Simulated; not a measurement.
## Single-point calculation of Ti$_{3}$O$_{5}$ (part 1 of 3)

Ti$_{3}$O$_{5}$ (16 atoms in the cell), computed with DFT r2SCAN, scalar-relativistic, plane waves, PAW, spin-polarised.

The structure derives from an entry of the Crystallography Open Database. Figures and captions count atoms from 1; the log counts them from 0 in places.

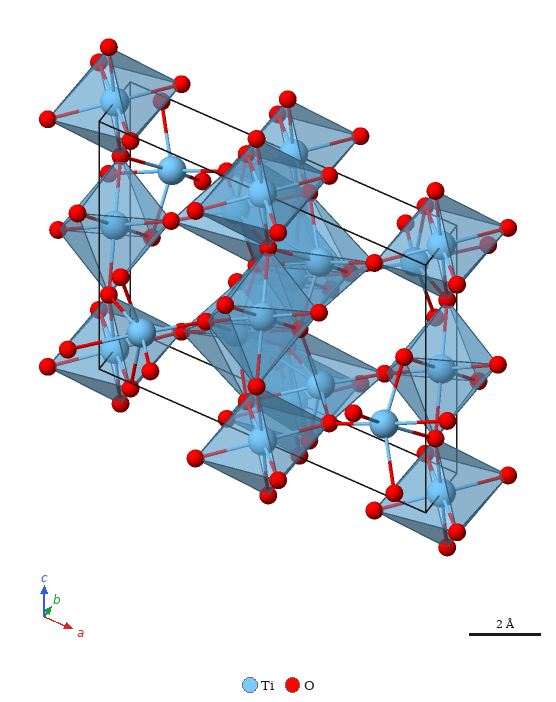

The structure (polyhedral view of the cell 2 times as large as that of the calculation, set on its symmetry axes, seen slightly off an axis; polyhedra are completed across the faces of the cell). An atom can appear more than once, as a periodic image.

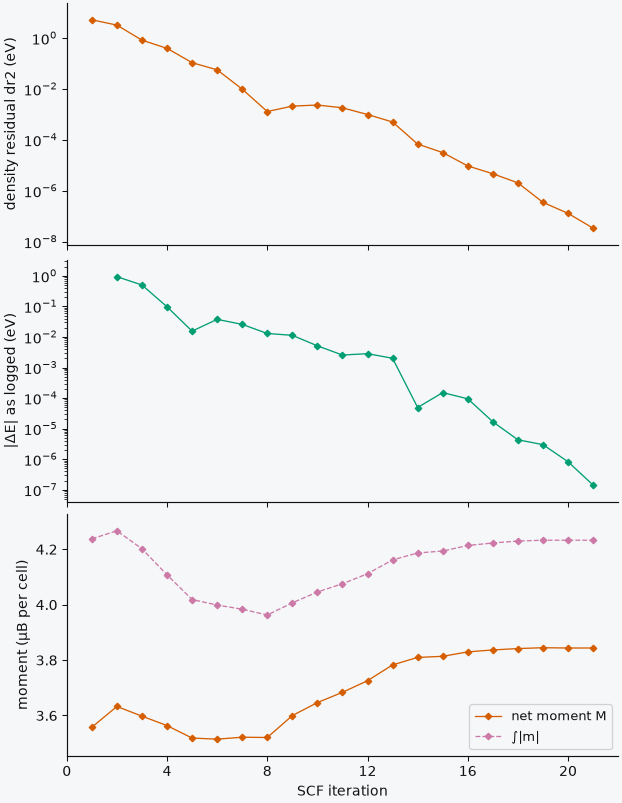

Convergence of the self-consistent field: density residual dr2, size of the energy change and magnetic moment against the SCF iteration. The residual falls almost steadily, with no more than small rises. The net moment goes from 3.6 to 3.8 μB per cell.

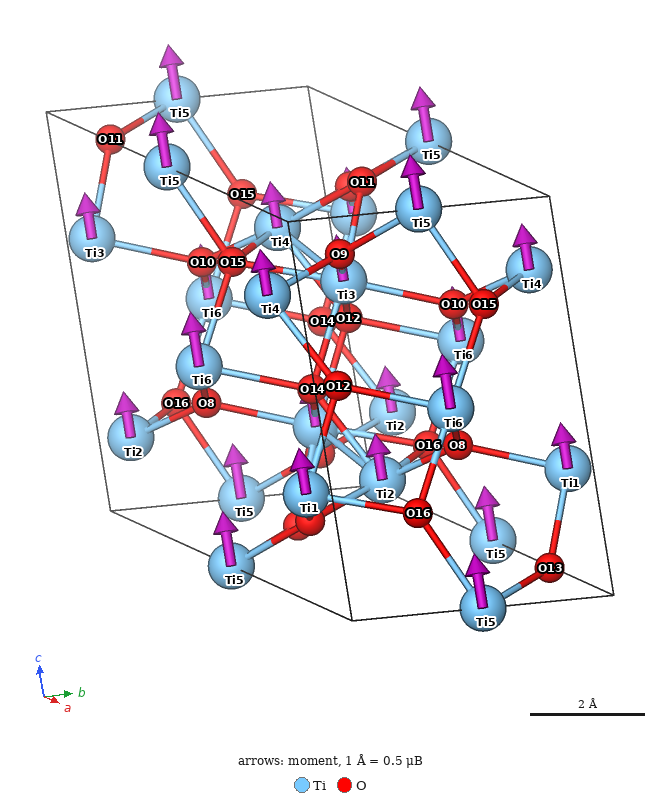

Magnetic moments of the sites as pink arrows (ball-and-stick view of the cell 2 times as large as that of the calculation, set on its symmetry axes, seen slightly off an axis; atoms are numbered from 1 in the order of the input); small moments hardly show. The run is collinear, so the axis drawn is arbitrary. Site moments: Ti5, Ti6 (0.50 μB); Ti1, Ti2, Ti3, Ti4 (0.42 μB). They are counted near the atoms and needn't add up to the moment of the cell.

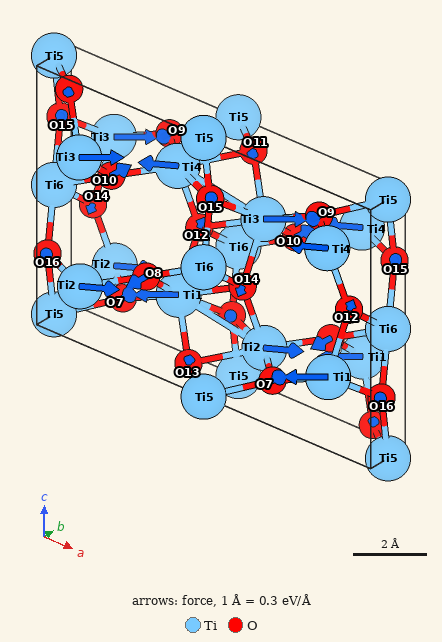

Forces on the atoms as blue arrows (ball-and-stick view of the cell 2 times as large as that of the calculation, set on its symmetry axes, seen slightly off an axis; atoms are numbered from 1 in the order of the input). The largest act on Ti1, Ti2, Ti3, Ti4 (0.38 eV/Å); O7, O8, O9, O10 (0.23 eV/Å); O15, O16 (0.13 eV/Å). The geometry is not a stationary point of this energy.

The input and output of the run follow.

**Input file**
```yaml
crystal:
  lattice:
    - [5.0574953971, -2.53695, 0.0]
    - [5.0574953971, 2.53695, 0.0]
    - [-2.6939680182, 0.0, 6.6572780629]
  atoms:
    - { symbol: Ti, position: [0.8588, 0.884, 0.2814], spin: 1.0 }
    - { symbol: Ti, position: [0.116, 0.1412, 0.2186], spin: 1.0 }
    - { symbol: Ti, position: [0.1412, 0.116, 0.7186], spin: 1.0 }
    - { symbol: Ti, position: [0.884, 0.8588, 0.7814], spin: 1.0 }
    - { symbol: Ti, position: [0.5, 0.5, 0.0], spin: 1.0 }
    - { symbol: Ti, position: [0.5, 0.5, 0.5], spin: 1.0 }
    - { symbol: O, position: [0.5244, 0.8536, 0.1542] }
    - { symbol: O, position: [0.1464, 0.4756, 0.3458] }
    - { symbol: O, position: [0.4756, 0.1464, 0.8458] }
    - { symbol: O, position: [0.8536, 0.5244, 0.6542] }
    - { symbol: O, position: [0.9245, 0.2375, 0.9433] }
    - { symbol: O, position: [0.7625, 0.0755, 0.5567] }
    - { symbol: O, position: [0.0755, 0.7625, 0.0567] }
    - { symbol: O, position: [0.2375, 0.9245, 0.4433] }
    - { symbol: O, position: [0.3123, 0.6877, 0.75] }
    - { symbol: O, position: [0.6877, 0.3123, 0.25] }
basis:
  ecutwfc: 500
kpoints:
  mp_grid: { grid: [4, 4, 4] }
hamiltonian:
  xc: r2scan
scf:
  occupations: { method: gaussian, width: 0.1 }
  lower_state_search: "off"
output:
  forces: true
  stress: true
  eigenvalues: true
  populations: true
magnetization:
  spin_polarized: true
```

Run as:
```bash
dft run input.yaml --threads 4 --pin off --max-ram 10240MiB --backend cpu --events-out ev --progress --plain --runs-dir out
```

**The program's output**
```
Engine: dft, x86_64-unknown-linux-gnu
Pseudopotentials: kind: paw
Pseudopotential: Ti, paw, valence charge 12, recommended cutoff 500 eV (meta_gga), Ti.paw
Pseudopotential: O, paw, valence charge 6, recommended cutoff 500 eV (meta_gga), O.paw
Functional definition: r2SCAN
  parameter k0 = 0.174
  parameter k1 = 0.065
  parameter a1 = 4.9479
  exchange = r2scan_x(k0 = k0, k1 = k1, a1 = a1)
  correlation = r2scan_c
Crystal: 16 atoms, lattice volume = 170.834 Å³
Basis set: ecut = 500 eV, 4333 PW (Γ), exchange–correlation on 180×180×216 points (64 copies of the dense FFT grid, shifted against one another)
Bands: 85, of which v1, the nominal top of the filled ones, is band 66 counted from 1 (65 counted from 0)
Symmetry: 4 space group operations
Space group: C2/c (ITA 15), of the structure as read, at distance tolerance 5.5e-5 Å
Magnetic group: BNS 15.85 (UNI 92), of the structure as read, at distance tolerance 5.5e-5 Å
k-points: 24 of 64
Non-local potential: Ti, projectors of the file, l = 0: 3, l = 1: 2, l = 2: 3, l = 3: 1
Non-local potential: O, projectors of the file, l = 0: 2, l = 1: 2, l = 2: 1
PAW form: soft (Blöchl's): semilocal exchange-correlation on the pseudo side does not see the compensation charge
PAW frozen core: Ti, regenerated for the run's functional (the file was generated under x = pbe(κ = 0.804, μ = 0.2195149727645171), c = pbe(β = 0.06672455060314922))
PAW frozen core: O, regenerated for the run's functional (the file was generated under x = pbe(κ = 0.804, μ = 0.2195149727645171), c = pbe(β = 0.06672455060314922))
PAW one-centre angular grid: Ti, 590 points (default); XC on 160 Gauss nodes
PAW one-centre angular grid: O, 302 points (default); XC on 160 Gauss nodes
Initial density: superposition of atomic densities (chi_scale 0.1, normalization cell, long waves kept (reshape's long-wave potential 0.01 eV rms))
Starting moments: Σ|m| = 6 μB on 6 of 16 sites
Initial wavefunctions: pseudopotential atomic-orbital guess
Functional: x = r2scan, c = r2scan; τ floored in thin density (d = 2e-4 eV/Å³)
```

Time and hardware: the r2SCAN single point behind this (16 atoms in its input) took 1.8 min of wall time on 4 threads of Intel Xeon at 2.5 GHz (Skylake/Cascade Lake), with a peak memory of 1.6 GiB. The host was shared, so the time is rough. The program was a development build.
